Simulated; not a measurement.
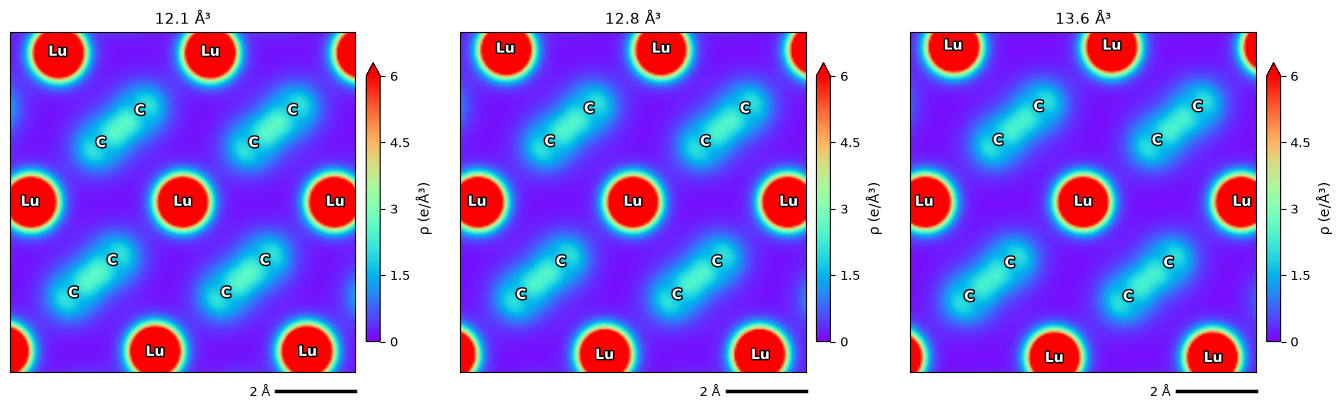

LuC2. The valence charge density (pseudo) of cells scaled evenly to different volumes (given per atom above each panel), on the (001) plane of each (indices in the axes of the cell below), at one length scale and on one colour scale.

A structure from a database of computed crystals, not necessarily the ambient phase.

Level of theory: Kohn-Sham DFT of a periodic cell, PBE, built-in PAW.

The density is the valence pseudo-density of a PAW calculation; it isn't the true density close to the nuclei.

The largest cell:

```yaml
crystal:
  lattice:
    - [-1.81792, 1.81792, 3.08836]
    - [1.81792, -1.81792, 3.08836]
    - [1.81792, 1.81792, -3.08836]
  atoms:
    - { symbol: Lu, position: [0.00000, 0.00000, 0.00000] }
    - { symbol: C, position: [0.39206, 0.39206, 0.00000] }
    - { symbol: C, position: [0.60794, 0.60794, 0.00000] }
```

| volume (Å³/atom) | C–C contact in the plane (Å) | ρ at its midpoint (e/Å³) | pressure (GPa) | 
| --- | --- | --- | --- |
| 12.07 | 1.281 | 2.592 | 10.7 | 
| 12.32 | 1.290 | ? | ? | 
| 12.84 | 1.308 | 2.455 | −0.2 | 
| 13.61 | 1.333 | 2.335 | −8.4 | 

**Estimate the missing row, and compare with the calculation.**

Over the known rows ln ρ falls by 2.01 per Å of C–C distance (a least-squares line), which gives 2.546 e/Å³ at 1.290 Å; the calculation gives 2.545 e/Å³. For the pressure, a straight line in volume between the neighbouring rows gives 7.2 GPa; the calculation gives 6.7, lower because pressure rises ever faster on compression.

Cost: 4 timed runs behind this (PBE single point; inputs of 3 atoms) took 4 to 4.4 s of wall time each, on 2 threads of Arm Neoverse V1. Launch command: `dft run input.yaml --threads 2 --pin off --max-ram 5120MiB --backend cpu --events-out ev --progress --plain --runs-dir out`. The hosts were shared, so the times are rough. The program was a development build.
